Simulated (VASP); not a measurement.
**LaCoO$_{3}$: geometry relaxation (part 1 of 2)**

The run: geometry relaxation of LaCoO$_{3}$ (Pm-3m, 5 atoms in the cell). Method and program: Kohn-Sham DFT of a periodic cell, LDA, VASP PAW LDA potentials, recommended, no spin polarisation (VASP 6.6.1).

The structure derives from an entry of the Crystallography Open Database.

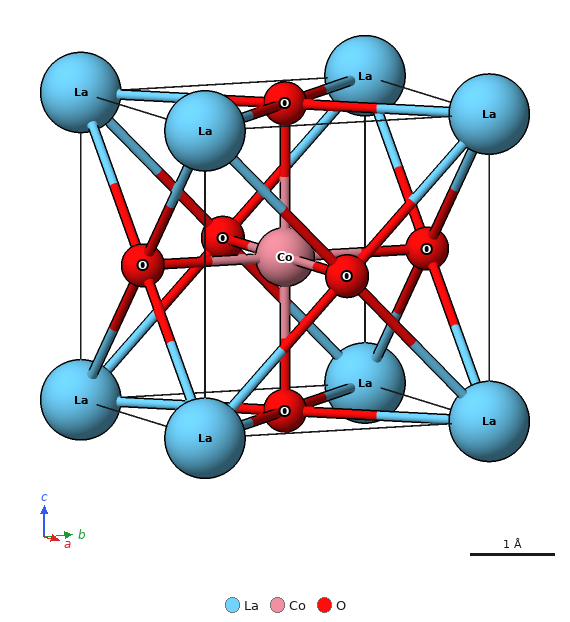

*The starting structure (ball-and-stick view of the cell of the calculation, seen slightly off an axis).*

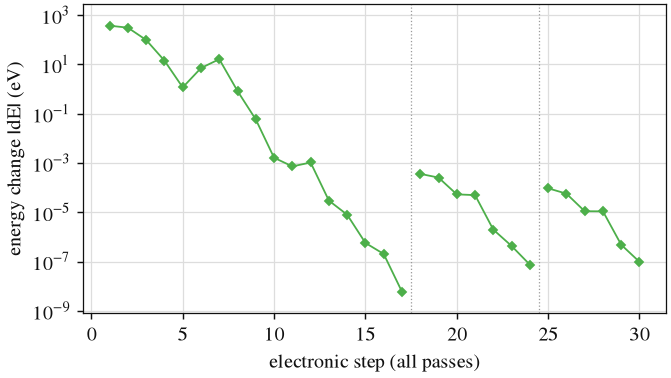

*Convergence of the self-consistent field: energy change |dE| against the electronic step. Each stretch between dotted lines is the SCF of one geometry step of a relaxation.*

The 3 ionic steps take 6 to 17 electronic steps each. The density is held fixed in the first few steps, and dE rises again when its update begins.

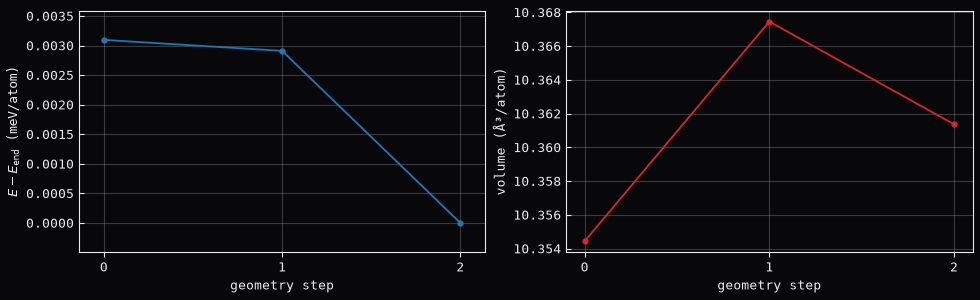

*Progress of the relaxation, step by step (steps are counted from 0).*

The energy falls by next to nothing (0.0 meV per atom) in 2 geometry steps. All forces vanish by symmetry, so only the cell relaxes. The atoms keep their places relative to the cell (all moves are under 0.005 Å). The volume changes by +0.1 %, with a = b = c 3.727 → 3.728 Å (0.0 %). The space group stays Pm-3m (No. 221).

These pictures come from the run below.

## INCAR
```
SYSTEM = LaCoO3
PREC     = Accurate       ! precision mode
ENCUT    = 600            ! plane-wave cutoff, eV
EDIFF    = 1E-7           ! SCF threshold, eV
ISMEAR   = 0              ! smearing method
SIGMA    = 0.03           ! smearing width, eV
LREAL    = .False.        ! projectors in reciprocal space
LASPH    = .True.         ! aspherical terms in the spheres
NELM     = 80             ! most SCF steps
ALGO     = Normal         ! electronic algorithm
ISIF     = 3              ! what is computed and relaxed
LWAVE    = .False.        ! write WAVECAR
LCHARG   = .False.        ! write CHGCAR
GGA      = CA             ! functional
IBRION   = 2              ! ionic algorithm
NSW      = 90             ! ionic steps
EDIFFG   = -0.005         ! ionic threshold
```

## KPOINTS
```
regular mesh
0
Gamma
  8 8 8
  0 0 0
```

## POSCAR
```
LaCoO3                                  
1.0
    3.7270522936     -0.0000000000      0.0000000000
    0.0000000000      3.7270522936      0.0000000000
    0.0000000000      0.0000000000      3.7270522936
  La              Co              O             
     1     1     3
Direct
     0.0000000000000000    0.0000000000000000    0.0000000000000000
     0.5000000000000000    0.5000000000000000    0.5000000000000000
     0.5000000000000000    0.5000000000000000    0.0000000000000000
     0.0000000000000000    0.5000000000000000    0.5000000000000000
     0.5000000000000000    0.0000000000000000    0.5000000000000000
```

Command:
```bash
cat potpaw_LDA.64/La/POTCAR potpaw_LDA.64/Co/POTCAR potpaw_LDA.64/O/POTCAR > POTCAR
mpirun -np 1 vasp_std > vasp.out
```

## OSZICAR
```
N       E                     dE             d eps       ncg     rms          rms(c)
DAV:   1     0.374002522463E+03    0.37400E+03   -0.18179E+04  1794   0.300E+03
DAV:   2     0.629354411534E+02   -0.31107E+03   -0.29881E+03  1738   0.430E+02
DAV:   3    -0.354661970796E+02   -0.98402E+02   -0.97376E+02  2416   0.204E+02
DAV:   4    -0.498002320238E+02   -0.14334E+02   -0.14013E+02  2788   0.648E+01
DAV:   5    -0.509714319583E+02   -0.11712E+01   -0.11309E+01  2522   0.197E+01    0.290E+01
DAV:   6    -0.581173464618E+02   -0.71459E+01   -0.30089E+02  2336   0.170E+02    0.629E+01
DAV:   7    -0.417513567514E+02    0.16366E+02   -0.74701E+01  2211   0.149E+02    0.719E+00
DAV:   8    -0.425856905277E+02   -0.83433E+00   -0.15124E+01  2636   0.324E+01    0.444E+00
DAV:   9    -0.426440380079E+02   -0.58347E-01   -0.22703E+00  2828   0.172E+01    0.109E+00
DAV:  10    -0.426456756889E+02   -0.16377E-02   -0.28395E-01  2952   0.694E+00    0.526E-01
DAV:  11    -0.426464046239E+02   -0.72894E-03   -0.32406E-02  2744   0.175E+00    0.226E-01
DAV:  12    -0.426453551776E+02    0.10494E-02   -0.72939E-03  2905   0.952E-01    0.114E-01
DAV:  13    -0.426453850095E+02   -0.29832E-04   -0.62540E-04  2556   0.394E-01    0.421E-02
DAV:  14    -0.426453770263E+02    0.79831E-05   -0.67254E-05  3005   0.157E-01    0.234E-02
DAV:  15    -0.426453764553E+02    0.57107E-06   -0.81335E-06  2649   0.259E-02    0.715E-03
DAV:  16    -0.426453762518E+02    0.20350E-06   -0.17559E-06  2802   0.168E-02    0.398E-03
DAV:  17    -0.426453762458E+02    0.59777E-08   -0.15303E-07  1473   0.537E-03
   1 F= -.42645376E+02 E0= -.42644604E+02  d E =-.426454E+02
       N       E                     dE             d eps       ncg     rms          rms(c)
DAV:   1    -0.426457391970E+02   -0.36295E-03   -0.99495E-03  2176   0.112E+00    0.145E-01
DAV:   2    -0.426454828610E+02    0.25634E-03   -0.17006E-03  2321   0.749E-01    0.813E-02
DAV:   3    -0.426454294422E+02    0.53419E-04   -0.53735E-04  2584   0.548E-01    0.584E-02
DAV:   4    -0.426453796667E+02    0.49776E-04   -0.13471E-04  2715   0.248E-01    0.125E-02
DAV:   5    -0.426453776885E+02    0.19782E-05   -0.30289E-05  3039   0.472E-02    0.677E-03
DAV:   6    -0.426453772589E+02    0.42952E-06   -0.29503E-06  2634   0.141E-02    0.436E-03
DAV:   7    -0.426453771842E+02    0.74773E-07   -0.97254E-07  2554   0.161E-02
   2 F= -.42645377E+02 E0= -.42644600E+02  d E =-.938383E-06
       N       E                     dE             d eps       ncg     rms          rms(c)
DAV:   1    -0.426454713787E+02   -0.94120E-04   -0.21771E-03  2162   0.519E-01    0.679E-02
DAV:   2    -0.426454143013E+02    0.57077E-04   -0.37145E-04  2309   0.347E-01    0.378E-02
DAV:   3    -0.426454032464E+02    0.11055E-04   -0.11727E-04  2525   0.256E-01    0.274E-02
DAV:   4    -0.426453923088E+02    0.10938E-04   -0.29577E-05  2682   0.117E-01    0.588E-03
DAV:   5    -0.426453918279E+02    0.48092E-06   -0.69809E-06  2985   0.233E-02    0.320E-03
DAV:   6    -0.426453917307E+02    0.97190E-07   -0.61000E-07  2198   0.660E-03
   3 F= -.42645392E+02 E0= -.42644617E+02  d E =-.154850E-04
```

## Parts of OUTCAR
```
SYSTEM = LaCoO3
   PREC = Accurate
   ENCUT = 600
   EDIFF = 1E-7
   ISMEAR = 0
   LREAL = .False.
   LASPH = .True.
   NELM = 80
   ISIF = 3
   GGA = CA
   IBRION = 2
   NSW = 90
   EDIFFG = -0.005

 ion  position               nearest neighbor table
   1  0.000  0.000  0.000-   3 2.64   4 2.64   5 2.64   4 2.64   5 2.64   3 2.64   4 2.64   4 2.64
                             3 2.64   5 2.64   5 2.64   3 2.64   2 3.23   2 3.23   2 3.23   2 3.23
   2  0.500  0.500  0.500-   3 1.86   4 1.86   5 1.86   3 1.86   5 1.86   4 1.86   1 3.23   1 3.23
                             1 3.23   1 3.23   1 3.23   1 3.23   1 3.23   1 3.23
   3  0.500  0.500  0.000-   2 1.86   2 1.86   1 2.64   1 2.64   1 2.64   1 2.64
   4  0.000  0.500  0.500-   2 1.86   2 1.86   1 2.64   1 2.64   1 2.64   1 2.64
   5  0.500  0.000  0.500-   2 1.86   2 1.86   1 2.64   1 2.64   1 2.64   1 2.64

  LATTYP: Found a simple cubic cell.
 ALAT       =     3.7270522936

  Lattice vectors:

 A1 = (   3.7270522936,   0.0000000000,   0.0000000000)
 A2 = (   0.0000000000,   3.7270522936,   0.0000000000)
 A3 = (   0.0000000000,   0.0000000000,   3.7270522936)

Analysis of symmetry for initial positions (statically):
=====================================================================
 Subroutine PRICEL returns:
 Original cell was already a primitive cell.

 Routine SETGRP: Setting up the symmetry group for a
 simple cubic supercell.

 Subroutine GETGRP returns: Found 48 space group operations
 (whereof 48 operations were pure point group operations)
 out of a pool of 48 trial point group operations.

The static configuration has the point symmetry O_h .

Analysis of symmetry for dynamics (positions and initial velocities):
=====================================================================
 Subroutine PRICEL returns:
 Original cell was already a primitive cell.

 Routine SETGRP: Setting up the symmetry group for a
 simple cubic supercell.

 Subroutine GETGRP returns: Found 48 space group operations
 (whereof 48 operations were pure point group operations)
 out of a pool of 48 trial point group operations.

The dynamic configuration has the point symmetry O_h .

 Subroutine INISYM returns: Found 48 space group operations
 (whereof 48 operations are pure point group operations),
 and found     1 'primitive' translations

----------------------------------------------------------------------------------------

                                     Primitive cell

  volume of cell :      51.7722

  direct lattice vectors                    reciprocal lattice vectors
     3.727052294  0.000000000  0.000000000     0.268308551  0.000000000  0.000000000
     0.000000000  3.727052294  0.000000000     0.000000000  0.268308551  0.000000000
     0.000000000  0.000000000  3.727052294     0.000000000  0.000000000  0.268308551

  length of vectors
     3.727052294  3.727052294  3.727052294     0.268308551  0.268308551  0.268308551

  position of ions in fractional coordinates (direct lattice)
     0.000000000  0.000000000  0.000000000
     0.500000000  0.500000000  0.500000000
     0.500000000  0.500000000  0.000000000
     0.000000000  0.500000000  0.500000000
     0.500000000  0.000000000  0.500000000

  ion indices of the primitive-cell ions
   primitive index   ion index
                 1           1
                 2           2
                 3           3
                 4           4
                 5           5

----------------------------------------------------------------------------------------

 KPOINTS: regular mesh

Automatic generation of k-mesh.
 Grid dimensions read from file:
 generate k-points for:    8    8    8

 Generating k-lattice:

  Cartesian coordinates                     Fractional coordinates (reciprocal lattice)
     0.033538569  0.000000000  0.000000000     0.125000000  0.000000000  0.000000000
     0.000000000  0.033538569  0.000000000     0.000000000  0.125000000  0.000000000
     0.000000000  0.000000000  0.033538569     0.000000000  0.000000000  0.125000000

  Length of vectors
     0.033538569  0.033538569  0.033538569

  Shift w.r.t. Gamma in fractional coordinates (k-lattice)
     0.000000000  0.000000000  0.000000000

 Subroutine IBZKPT returns following result:
 ===========================================

 Found     35 irreducible k-points:

 Following reciprocal coordinates:
            Coordinates               Weight
  0.000000  0.000000  0.000000      1.000000
  0.125000  0.000000  0.000000      6.000000
  0.250000  0.000000  0.000000      6.000000
  0.375000  0.000000  0.000000      6.000000
  0.500000  0.000000  0.000000      3.000000
  0.125000  0.125000  0.000000     12.000000
  0.250000  0.125000  0.000000     24.000000
  0.375000  0.125000  0.000000     24.000000
  0.500000  0.125000  0.000000     12.000000
  0.250000  0.250000  0.000000     12.000000
  0.375000  0.250000  0.000000     24.000000
  0.500000  0.250000  0.000000     12.000000
  0.375000  0.375000  0.000000     12.000000
  0.500000  0.375000  0.000000     12.000000
  0.500000  0.500000  0.000000      3.000000
  0.125000  0.125000  0.125000      8.000000
  0.250000  0.125000  0.125000     24.000000
  0.375000  0.125000  0.125000     24.000000
  0.500000  0.125000  0.125000     12.000000
  0.250000  0.250000  0.125000     24.000000
  0.375000  0.250000  0.125000     48.000000
  0.500000  0.250000  0.125000     24.000000
  0.375000  0.375000  0.125000     24.000000
  0.500000  0.375000  0.125000     24.000000
 [... further k-points ...]
   k-points           NKPTS =     35   k-points in BZ     NKDIM =     35   number of bands    NBANDS=     23
   number of dos      NEDOS =    301   number of ions     NIONS =      5
   total plane-waves  NPLWV =  27000
   dimension x,y,z NGX =    30 NGY =   30 NGZ =   30
   dimension x,y,z NGXF=    60 NGYF=   60 NGZF=   60
   ions per type =               1   1   3
   NGX,Y,Z   is equivalent  to a cutoff of  13.38, 13.38, 13.38 a.u.
   NGXF,Y,Z  is equivalent  to a cutoff of  26.76, 26.76, 26.76 a.u.
 SYSTEM =  LaCoO3
   PREC   = accura    normal or accurate (medium, high low for compatibility)
   ISTART =      0    job   : 0-new  1-cont  2-samecut
   ICHARG =      2    charge: 1-file 2-atom 10-const
   ISPIN  =      1    spin polarized calculation?
   LNONCOLLINEAR =      F non collinear calculations
   LSORBIT =      F    spin-orbit coupling
   LASPH  =      T    aspherical Exc in radial PAW
   ENCUT  =  600.0 eV  44.10 Ry    6.64 a.u.   7.44  7.44  7.44*2*pi/ulx,y,z
   NELM   =     80;   NELMIN=  2; NELMDL= -5     # of ELM steps
   EDIFF  = 0.1E-06   stopping-criterion for ELM
   LREAL  =      F    real-space projection
   EDIFFG = -.5E-02   stopping-criterion for IOM
   NSW    =     90    number of steps for IOM
   IBRION =      2    ionic relax: 0-MD 1-quasi-New 2-CG
   NFREE  =      1    steps in history (QN), initial steepest desc. (CG)
   ISIF   =      3    stress and relaxation
   ISYM   =      2    0-nonsym 1-usesym 2-fastsym
   POTIM  = 0.5000    time-step for ionic-motion
   TEBEG  =    0.0;   TEEND  =   0.0 temperature during run
   PSTRESS=    0.0 pullay stress
   NELECT =      38.0000    total number of electrons
   NUPDOWN=      -1.0000    fix difference up-down
   EMIN   =  10.00;   EMAX   =-10.00  energy-range for DOS
   EFERMI =   0.00;   METHOD = LEGACY
   ISMEAR =     0;   SIGMA  =   0.03  broadening in eV -4-tet -1-fermi 0-gaus
   EFERMI_NEDOS =   21; number of points for ismear=-14 and -15
   IALGO  =     38    algorithm
   IMIX   =      4    mixing-type and parameters
     AMIX     =   0.40;   BMIX     =  1.00
     AMIX_MAG =   1.60;   BMIX_MAG =  1.00
  volume/ion in A,a.u.               =      10.35        69.88
  Fermi-wavevector in a.u.,A,eV,Ry     =   1.476739  2.790633 29.671033  2.180759
  Thomas-Fermi vector in A             =   2.591229
   LORBIT       =      0    0 simple, 1 ext, 2 COOP (PROOUT), +10 PAW based schemes
   GGA     = CA    functional components
   LHFCALC =     F    Hartree Fock is set to
   AEXX    =    0.0000 exact exchange contribution
   IVDW    =     0    specifies the selected vdW correction
   LEPSILON=     F    determine dielectric tensor
   LRPA    =     F    only Hartree local field effects (RPA)
 conjugate gradient relaxation of ions
 non-spin polarized calculation
 Gauss-broadening in eV      SIGMA  =   0.03
  energy-cutoff  :      600.00
  volume of cell :       51.77
 maximum number of plane-waves:      1751
 NGX is ok and might be reduce to    30
   NGX = 15   NGY = 15   NGZ = 15

--------------------------------------- Ionic step        1  -------------------------------------------

 number of electron      37.9999983 magnetization

 Free energy of the ion-electron system (eV)
  ---------------------------------------------------
  ext. energy  EPLUGINS =         0.00000000
  ---------------------------------------------------
  free energy    TOTEN  =       -42.64537625 eV

  energy without entropy =      -42.64383231  energy(sigma->0) =      -42.64460428

------------------------ aborting loop because EDIFF is reached ----------------------------------------
```

The LDA cell relaxation behind this (5 atoms in its input) needed 54 s of wall time on one MPI rank of Intel Xeon 6975P-C (Granite Rapids). The host was shared with other jobs, which can slow a run.
